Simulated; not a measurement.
# GaN (F-43m): equation of state

How stiff is GaN in PBE, and what volume does it want? The cell is scaled to several volumes.

All numbers are computed with an electronic-structure code; they aren't measurements. Logs are shortened: lines on timing, memory, paths and dates and some standing lists are left out, and cuts for length are marked.

## (1) The structure

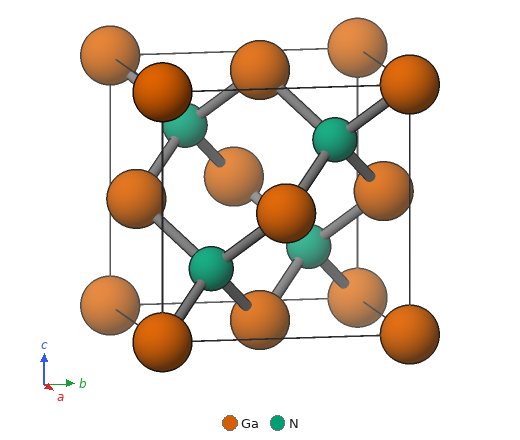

The structure, seen slightly off an axis (gallium orange, nitrogen teal).

The cell is a database's computed one.

## (2) Single point, PBE, 10.76 Å³/atom (volume scaled by 0.94)

Contents of input.yaml:

```yaml
crystal:
  lattice:
    - [0.0, 2.2074978911, 2.2074978911]
    - [2.2074978911, 0.0, 2.2074978911]
    - [2.2074978911, 2.2074978911, 0.0]
  atoms:
    - { symbol: Ga, position: [0.0, 0.0, 0.0] }
    - { symbol: "N", position: [0.25, 0.25, 0.25] }
hamiltonian:
  xc: pbe
  pseudopotentials: { kind: paw }
kpoints:
  mp_grid: { grid: [10, 10, 10] }
scf:
  occupations: { method: fermi_dirac, width: 0.05 }
output:
  forces: true
  stress: true
  eigenvalues: true
  write_density: true
  write_potential: true
  elf: true
  volumetric_format: npy
```

Potentials or basis: built-in PAW.

Started as:

```console
> dft run input.yaml --threads 2 --pin off --max-ram 5120MiB --backend cpu --events-out ev --progress --plain --runs-dir out
```

The program printed:

```text
Warning: RAYON_NUM_THREADS=2 ignored (pool sized by the plan → 2); use --threads N
Engine: dft, x86_64-unknown-linux-gnu
Pseudopotentials: kind: paw
Pseudopotential: Ga, paw, valence charge 13, recommended cutoff 420 eV (normal), Ga.paw
Pseudopotential: N, paw, valence charge 5, recommended cutoff 420 eV (normal), N.paw
Functional definition: PBE
  parameter kappa = 0.804
  parameter beta = 0.06672455060314922
  exchange = pbe_x(kappa = kappa, mu = beta*pi^2/3)
  correlation = pbe_c(beta = beta)
Crystal: 2 atoms, lattice volume = 21.514 Å³
Basis set: ecut = 420 eV, 411 PW (Γ), exchange–correlation on 48×48×48 points (8 copies of the dense FFT grid, shifted against one another)
Bands: 13, of which v1, the nominal top of the filled ones, is band 9 counted from 1 (8 counted from 0)
Symmetry: 24 space group operations
Space group: F-43m (ITA 216), of the structure as read, at distance tolerance 2.8e-5 Å
k-points: 47 of 1000 (time reversal used)
Non-local potential: Ga, projectors of the file, l = 0: 2, l = 1: 2, l = 2: 3, l = 3: 1
Non-local potential: N, projectors of the file, l = 0: 2, l = 1: 2, l = 2: 1
PAW form: soft (Blöchl's): semilocal exchange-correlation on the pseudo side does not see the compensation charge
PAW one-centre angular grid: Ga, 590 points (default); XC on 64 Gauss nodes
PAW one-centre angular grid: N, 110 points (default); XC on 64 Gauss nodes
Initial density: superposition of atomic densities (neutral atoms: chi_scale 0, normalization atom), corrected by the library's trained network
Initial wavefunctions: pseudopotential atomic-orbital guess
Functional: x = pbe(κ = 0.804, μ = 0.2195149727645171), c = pbe(β = 0.06672455060314922)
SCF iter   1: F=—  HF=-4167.799021 eV  |F-HF|=—  |Δ(HF+E_count)|=         —  Δρ=7.87e-4  dr2=5.34e-5  ethr=1.77e-3  ⟨swp⟩=5.1  Hψ=3231  notcnv=0
preconditioner: auto → none  [insulator: Δε(μ)=2.112 eV  Ē_g=19.244 eV  σ=0.050 eV  W_gap=1.00  n_scr=8 (ndim 8)  ℏωp=34.0 eV  f_vac=0.000  D(μ)=0.00/eV (n_scr^D=0)  ε∞_Penn≈4.1]
SCF iter   2: F=—  HF=-4167.799317 eV  |F-HF|=—  |Δ(HF+E_count)|=   2.96e-4  Δρ=3.71e-4  dr2=1.07e-5  ethr=2.97e-7  ⟨swp⟩=2.3  Hψ=1445  notcnv=0
SCF iter   3: F=—  HF=-4167.799362 eV  |F-HF|=—  |Δ(HF+E_count)|=   4.47e-5  Δρ=1.53e-4  dr2=2.10e-6  ethr=5.96e-8  ⟨swp⟩=2.0  Hψ=1001  notcnv=0
SCF iter   4: F=—  HF=-4167.799372 eV  |F-HF|=—  |Δ(HF+E_count)|=   1.02e-5  Δρ=2.23e-5  dr2=7.27e-8  ethr=1.16e-8  ⟨swp⟩=2.0  Hψ=1034  notcnv=0
iter 5 did not close the SCF: its close was put off for the readings that it lacked (scf_convergence_deferred on its scf_iter line)
SCF iter   5: F=-4167.799372 eV  HF=-4167.799372 eV  |F-HF|=1.65e-9  |Δ(HF+E_count)|=   3.41e-8  Δρ=9.52e-6  dr2=6.78e-9  ethr=4.04e-10  ⟨swp⟩=2.0  Hψ=1031  notcnv=0
SCF iter   6: F=-4167.799372 eV  HF=-4167.799372 eV  |F-HF|=1.55e-11  |Δ(HF+E_count)|=   2.16e-9  Δρ=4.26e-7  dr2=1.63e-11  ethr=3.77e-11  ⟨swp⟩=4.7  Hψ=2857  notcnv=0
SCF 1 converged in 6 iterations: F = -4167.799372 eV  dr2 = 1.63e-11
SCF converged after 6 iterations
Free energy (F): -4167.799372 eV
Harris-Foulkes:  -4167.799372 eV  (|F-HF|=1.55e-11)
Internal energy: -4167.799372 eV  (E = F + TS)
E sigma→0 (E₀):  -4167.799372 eV
Fermi energy:    11.722327 eV
--- Per-component energies (eV) ---
  E_band       = 9.763219
  E_kinetic    = 249.810572
  E_local      = -1901.016173  (includes V_loc(G=0)·N_el)
  E_nonlocal   = 474.496705
  E_hartree    = 879.258007
  E_xc         = -129.801066
  E_vxc        = -135.465094  (∫ρ·V_xc dr)
  E_paw        = -2120.031445  (= ΣΔE_a)
  E_vpaw       = -436.578648  (= ΣTr[D̂ρ^β])
  E_aug_tail   = 0.000019  (compensation charges beyond the density's cutoff)
  E_ewald      = -1620.515991
  E_smearing   = -0.000000  (= −TS)
  E_closure    = 0.000000  (closes the sum)
  Σ components = -4167.799372   (vs F -4167.799372, Δ=0.00e0)
--- Forces (eV/Å), atoms counted from 1 ---
  atom   1  Ga     0.00000000     0.00000000     0.00000000
  atom   2  N     -0.00000000     0.00000000     0.00000000
  max |Σ_I F_I| component: 1.85e-17 eV/Å
--- Stress (GPa, compression-positive) ---
       18.724154      -0.000000      -0.000000
       -0.000000      18.724154       0.000000
       -0.000000       0.000000      18.724154
  P = ⅓ Tr σ = 18.7242 GPa (187.242 kbar)
--- Band table (eV; the first three rows and the last of 47) ---
  k-point 0: bands = ["-5.8555", "-2.9390", "-2.9390", "-2.9390", "-2.5549", "-2.5549", "10.6243", "10.6243", "10.6243", "12.7360", "21.3268", "21.3268", "21.3268"]
  k-point 1: bands = ["-5.7325", "-2.9229", "-2.9229", "-2.9036", "-2.5566", "-2.5566", "9.5429", "10.5089", "10.5089", "13.5515", "20.8263", "21.5021", "21.5021"]
  k-point 2: bands = ["-5.4160", "-2.8854", "-2.8854", "-2.7491", "-2.5554", "-2.5554", "7.6544", "10.2253", "10.2253", "14.6465", "20.0296", "21.7723", "21.7723"]
  k-point 46: bands = ["-4.5501", "-2.7811", "-2.7154", "-2.5603", "-2.5248", "-0.5526", "4.6285", "6.7557", "6.7638", "16.5660", "19.4075", "21.8421", "22.1102"]
```

It took 1.5 s on 2 threads of Intel Xeon at 2.70GHz, shared host; peak memory 0.33 GiB.

Results:

- Free energy: -4167.7994 eV
- Pressure: 18.7 GPa
- Band gap on the k mesh: 2.11 eV, direct

Caveat: the pressure holds a Pulay correction of +0.6 GPa for the finite cutoff.

## (3) Single point, PBE, 10.99 Å³/atom (volume scaled by 0.96)

Edit input.yaml of step 2 so:

```diff
@@ -2,5 +2,5 @@
   lattice:
-    - [0.0, 2.2074978911, 2.2074978911]
-    - [2.2074978911, 0.0, 2.2074978911]
-    - [2.2074978911, 2.2074978911, 0.0]
+    - [0.0, 2.2230441631, 2.2230441631]
+    - [2.2230441631, 0.0, 2.2230441631]
+    - [2.2230441631, 2.2230441631, 0.0]
   atoms:
```

Potentials or basis: built-in PAW.

Started as:

```console
> dft run input.yaml --threads 2 --pin off --max-ram 5120MiB --backend cpu --events-out ev --progress --plain --runs-dir out
```

Run time: 1.7 s. Hardware: 2 threads of Intel Xeon at 2.70GHz, shared host; peak memory 0.32 GiB.

It converged, with:

| Item | Value |
| --- | --- |
| Free energy | -4167.8456 eV |
| Pressure | 13.7 GPa |
| Band gap on the k mesh | 1.98 eV, direct |

Caveat: the pressure holds a Pulay correction of +0.5 GPa for the finite cutoff.

## (4) Single point, PBE, 11.21 Å³/atom (volume scaled by 0.98)

Contents of input.yaml:

```yaml
crystal:
  lattice:
    - [0.0, 2.2383759866, 2.2383759866]
    - [2.2383759866, 0.0, 2.2383759866]
    - [2.2383759866, 2.2383759866, 0.0]
  atoms:
    - { symbol: Ga, position: [0.0, 0.0, 0.0] }
    - { symbol: "N", position: [0.25, 0.25, 0.25] }
hamiltonian:
  xc: pbe
  pseudopotentials: { kind: paw }
kpoints:
  mp_grid: { grid: [10, 10, 10] }
scf:
  occupations: { method: fermi_dirac, width: 0.05 }
output:
  forces: true
  stress: true
  eigenvalues: true
```

Started as:

```console
> dft run input.yaml --threads 2 --pin off --max-ram 5120MiB --backend cpu --events-out ev --progress --plain --runs-dir out
```

Wall time 1.4 s (2 threads of Intel Xeon at 2.70GHz, shared host); peak memory 0.32 GiB.

Results (log left out):

| Item | Value |
| --- | --- |
| Free energy | -4167.8781 eV |
| Pressure | 9.1 GPa |
| Band gap on the k mesh | 1.84 eV, direct |

Caveat: the pressure holds a Pulay correction of +0.5 GPa for the finite cutoff.

## (5) Single point, PBE, 11.44 Å³/atom

Edit input.yaml of step 4 so:

```diff
@@ -2,5 +2,5 @@
   lattice:
-    - [0.0, 2.2383759866, 2.2383759866]
-    - [2.2383759866, 0.0, 2.2383759866]
-    - [2.2383759866, 2.2383759866, 0.0]
+    - [0.0, 2.2535006075, 2.2535006075]
+    - [2.2535006075, 0.0, 2.2535006075]
+    - [2.2535006075, 2.2535006075, 0.0]
   atoms:
```

Started as:

```console
> dft run input.yaml --threads 2 --pin off --max-ram 5120MiB --backend cpu --events-out ev --progress --plain --runs-dir out
```

Run time: 1.4 s. Hardware: 2 threads of Intel Xeon at 2.70GHz, shared host; peak memory 0.32 GiB.

Results (log left out):

- Free energy: -4167.8981 eV
- Pressure: 5.0 GPa
- Band gap on the k mesh: 1.72 eV, direct

Caveat: the pressure holds a Pulay correction of +0.5 GPa for the finite cutoff.

## (6) Single point, PBE, 11.67 Å³/atom (volume scaled by 1.02)

Edit input.yaml of step 5 so:

```diff
@@ -2,5 +2,5 @@
   lattice:
-    - [0.0, 2.2535006075, 2.2535006075]
-    - [2.2535006075, 0.0, 2.2535006075]
-    - [2.2535006075, 2.2535006075, 0.0]
+    - [0.0, 2.2684248875, 2.2684248875]
+    - [2.2684248875, 0.0, 2.2684248875]
+    - [2.2684248875, 2.2684248875, 0.0]
   atoms:
```

Potentials or basis: built-in PAW.

Started as:

```console
> dft run input.yaml --threads 2 --pin off --max-ram 5120MiB --backend cpu --events-out ev --progress --plain --runs-dir out
```

Wall time 0.91 s (2 threads of Intel Xeon at 2.70GHz, shared host); peak memory 0.32 GiB.

Results (log left out):

| Property | Result |
| --- | --- |
| Free energy | -4167.9072 eV |
| Pressure | 1.3 GPa |
| Band gap on the k mesh | 1.59 eV, direct |

Caveat: the pressure holds a Pulay correction of +0.5 GPa for the finite cutoff.

## (7) Single point, PBE, 11.90 Å³/atom (volume scaled by 1.04)

Edit input.yaml of step 6 so:

```diff
@@ -2,5 +2,5 @@
   lattice:
-    - [0.0, 2.2684248875, 2.2684248875]
-    - [2.2684248875, 0.0, 2.2684248875]
-    - [2.2684248875, 2.2684248875, 0.0]
+    - [0.0, 2.283155332, 2.283155332]
+    - [2.283155332, 0.0, 2.283155332]
+    - [2.283155332, 2.283155332, 0.0]
   atoms:
```

Started as:

```console
> dft run input.yaml --threads 2 --pin off --max-ram 5120MiB --backend cpu --events-out ev --progress --plain --runs-dir out
```

It took 1.4 s on 2 threads of Intel Xeon at 2.70GHz, shared host; peak memory 0.32 GiB.

The run converged. Its results:

| Item | Value |
| --- | --- |
| Free energy | -4167.9063 eV |
| Pressure | -2.0 GPa |
| Band gap on the k mesh | 1.47 eV, direct |

Caveat: the pressure holds a Pulay correction of +0.5 GPa for the finite cutoff.

## (8) Single point, PBE, 12.13 Å³/atom (volume scaled by 1.06)

Edit input.yaml of step 7 so:

```diff
@@ -2,5 +2,5 @@
   lattice:
-    - [0.0, 2.283155332, 2.283155332]
-    - [2.283155332, 0.0, 2.283155332]
-    - [2.283155332, 2.283155332, 0.0]
+    - [0.0, 2.2976981147, 2.2976981147]
+    - [2.2976981147, 0.0, 2.2976981147]
+    - [2.2976981147, 2.2976981147, 0.0]
   atoms:
@@ -19 +19,5 @@
   eigenvalues: true
+  write_density: true
+  write_potential: true
+  elf: true
+  volumetric_format: npy
```

Potentials or basis: built-in PAW.

Started as:

```console
> dft run input.yaml --threads 2 --pin off --max-ram 5120MiB --backend cpu --events-out ev --progress --plain --runs-dir out
```

The program printed:

```text
Warning: RAYON_NUM_THREADS=2 ignored (pool sized by the plan → 2); use --threads N
[... 9 set-up lines as earlier in the session ...]
Crystal: 2 atoms, lattice volume = 24.261 Å³
Basis set: ecut = 420 eV, 459 PW (Γ), exchange–correlation on 48×48×48 points (8 copies of the dense FFT grid, shifted against one another)
Bands: 13, of which v1, the nominal top of the filled ones, is band 9 counted from 1 (8 counted from 0)
[... 1 set-up line as earlier in the session ...]
Space group: F-43m (ITA 216), of the structure as read, at distance tolerance 2.9e-5 Å
k-points: 47 of 1000 (time reversal used)
[... 8 set-up lines as earlier in the session ...]
SCF iter   1: F=—  HF=-4167.896008 eV  |F-HF|=—  |Δ(HF+E_count)|=         —  Δρ=7.62e-4  dr2=9.03e-5  ethr=1.77e-3  ⟨swp⟩=5.1  Hψ=3181  notcnv=0
preconditioner: auto → none  [insulator: Δε(μ)=1.338 eV  Ē_g=18.314 eV  σ=0.050 eV  W_gap=1.00  n_scr=8 (ndim 8)  ℏωp=32.0 eV  f_vac=0.002  D(μ)=0.00/eV (n_scr^D=0)  ε∞_Penn≈4.1]
SCF iter   2: F=—  HF=-4167.896249 eV  |F-HF|=—  |Δ(HF+E_count)|=   2.41e-4  Δρ=3.98e-4  dr2=2.10e-5  ethr=5.02e-7  ⟨swp⟩=2.2  Hψ=1420  notcnv=0
SCF iter   3: F=—  HF=-4167.896291 eV  |F-HF|=—  |Δ(HF+E_count)|=   4.22e-5  Δρ=1.06e-4  dr2=1.04e-6  ethr=1.16e-7  ⟨swp⟩=2.0  Hψ=1034  notcnv=0
SCF iter   4: F=—  HF=-4167.896293 eV  |F-HF|=—  |Δ(HF+E_count)|=   1.60e-6  Δρ=3.09e-5  dr2=1.19e-7  ethr=5.77e-9  ⟨swp⟩=2.0  Hψ=1032  notcnv=0
iter 5 did not close the SCF: its close was put off for the readings that it lacked (scf_convergence_deferred on its scf_iter line)
SCF iter   5: F=-4167.896293 eV  HF=-4167.896293 eV  |F-HF|=4.10e-8  |Δ(HF+E_count)|=   1.34e-7  Δρ=1.17e-5  dr2=1.33e-8  ethr=6.60e-10  ⟨swp⟩=2.0  Hψ=1034  notcnv=0
SCF iter   6: F=-4167.896293 eV  HF=-4167.896293 eV  |F-HF|=1.33e-9  |Δ(HF+E_count)|=   4.40e-8  Δρ=3.51e-6  dr2=1.24e-9  ethr=7.37e-11  ⟨swp⟩=4.6  Hψ=3088  notcnv=0
SCF 1 converged in 6 iterations: F = -4167.896293 eV  dr2 = 1.24e-9
SCF converged after 6 iterations
Free energy (F): -4167.896293 eV
Harris-Foulkes:  -4167.896293 eV  (|F-HF|=1.33e-9)
Internal energy: -4167.896293 eV  (E = F + TS)
E sigma→0 (E₀):  -4167.896293 eV
Entropy (-TS):   -0.000000 eV (-0.000 meV/atom)
Fermi energy:    9.509764 eV
--- Per-component energies (eV) ---
  E_band       = -19.513307
  E_kinetic    = 244.778259
  E_local      = -1995.378293  (includes V_loc(G=0)·N_el)
  E_nonlocal   = 474.153207
  E_hartree    = 913.787138
  E_xc         = -127.958427
  E_vxc        = -133.012888  (∫ρ·V_xc dr)
  E_paw        = -2120.378504  (= ΣΔE_a)
  E_vpaw       = -437.626950  (= ΣTr[D̂ρ^β])
  E_aug_tail   = 0.000082  (compensation charges beyond the density's cutoff)
  E_ewald      = -1556.899756
  E_smearing   = -0.000000  (= −TS)
  E_closure    = -0.000000  (closes the sum)
  Σ components = -4167.896293   (vs F -4167.896293, Δ=0.00e0)
--- Forces (eV/Å), atoms counted from 1 ---
  atom   1  Ga     0.00000000     0.00000000     0.00000000
  atom   2  N     -0.00000000     0.00000000    -0.00000000
  max |Σ_I F_I| component: 2.78e-17 eV/Å
--- Stress (GPa, compression-positive) ---
       -4.942012       0.000000      -0.000000
       -0.000000      -4.942012       0.000000
       -0.000000       0.000000      -4.942012
  P = ⅓ Tr σ = -4.9420 GPa (-49.420 kbar)
--- Band table (eV; the first three rows and the last of 47) ---
  k-point 0: bands = ["-6.6624", "-4.6573", "-4.6573", "-4.6573", "-4.3942", "-4.3942", "8.7916", "8.7916", "8.7916", "10.1355", "18.7376", "18.7376", "18.7376"]
  k-point 1: bands = ["-6.5678", "-4.6460", "-4.6460", "-4.6127", "-4.3952", "-4.3952", "7.6623", "8.6911", "8.6911", "11.0435", "18.2414", "18.8889", "18.8889"]
  k-point 2: bands = ["-6.3390", "-4.6196", "-4.6196", "-4.4321", "-4.3940", "-4.3940", "5.9296", "8.4481", "8.4481", "12.1062", "17.4765", "19.1402", "19.1402"]
  k-point 46: bands = ["-5.8473", "-4.5340", "-4.5049", "-4.3949", "-4.3705", "-2.4772", "3.2550", "5.4449", "5.5009", "14.5073", "16.4428", "19.0445", "19.7094"]
```

rho_z.tsv:

```text
# z_ang	rho[e/angstrom^3]
# format = dft-planar-average/11
# lattice	0.000000000	2.297698115	2.297698115
# lattice	2.297698115	0.000000000	2.297698115
# lattice	2.297698115	2.297698115	0.000000000
# sites	2
# site	31	0.000000000	0.000000000	0.000000000
# site	7	1.148849057	1.148849057	1.148849057
0.000000	2.089170e0
0.135393	1.954023e0
0.270786	1.565236e0
0.406179	1.184938e0
0.541573	9.442764e-1
0.676966	8.184720e-1
[... 16 lines left out ...]
2.978650	1.308973e0
3.114043	1.826183e0
```

It took 1.3 s on 2 threads of Intel Xeon at 2.70GHz, shared host; peak memory 0.33 GiB.

What came out:

```yaml
Free_energy: -4167.8963 eV
Pressure: -4.9 GPa
Band_gap_on_the_k_mesh: 1.34 eV, direct
```

Caveat: the pressure holds a Pulay correction of +0.5 GPa for the finite cutoff.

## (9) Equation of state, PBE

Potentials or basis: built-in PAW.

No new run: the results of the series are fitted here.

Results:

- Equilibrium volume: 11.76 Å³/atom
- Bulk modulus: 172 GPa
- Pressure derivative of the bulk modulus: 4.4

Energy against volume, from the lowest point:
```
volume (Å³/atom)  energy (meV/atom)
          10.757              53.93
          10.986              30.81
          11.215              14.58
          11.444               4.55
          11.673               0.00
          11.902               0.49
          12.131               5.47
```

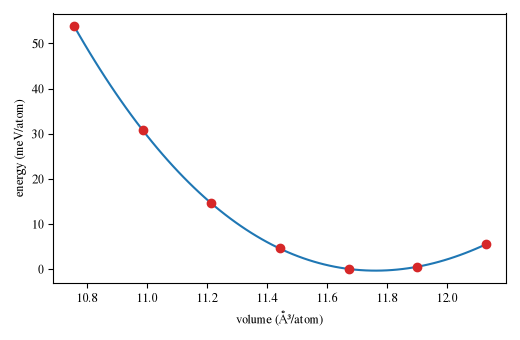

E(V) and its fit.

PBE usually gives volumes a little too large and moduli too small. Zero-point motion and thermal expansion aren't in these numbers.
